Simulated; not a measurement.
Take the following structure.

```
Cu
1.0
     3.62975    0.00000    0.00000
     0.00000    3.62975    0.00000
     0.00000    0.00000    3.62975
Cu
4
Direct
  0.00000 0.00000 0.00000
  0.00000 0.50000 0.50000
  0.50000 0.00000 0.50000
  0.50000 0.50000 0.00000
```

Summarise the structure in words.

The element is copper. Space group Fm-3m (No. 225), lattice face-centred cubic. Its structure type: face-centred cubic (Cu type). The cell holds four atoms. Each Cu has twelve Cu in a cuboctahedral arrangement at 2.57 Å. The bonds build a three-dimensional framework.

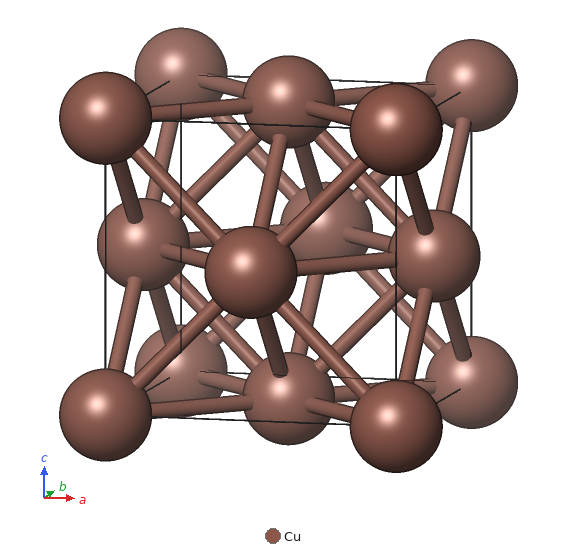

We look at a ball-and-stick model of the crystal slightly off an axis. One conventional unit cell is outlined, and atoms on its boundary appear in each equivalent place. Colours: copper brown.

Its origin is a structure as deposited in the Crystallography Open Database. Earlier steps of the study, as a rule a relaxation of our own, may have changed the cell and positions, so they can lie some per cent off the listed ones. The program was used for an electronic-structure calculation on it.

The PBE single point behind this (2 atoms in its input) took 73 s on 2 threads of Arm Neoverse V2, with a peak memory of 2.8 GiB. Command: `dft run input.yaml --threads 2 --pin off --max-ram 5120MiB --backend cpu --events-out ev --progress --plain --runs-dir out`. The host was shared, so the time is rough. The program was a development build.
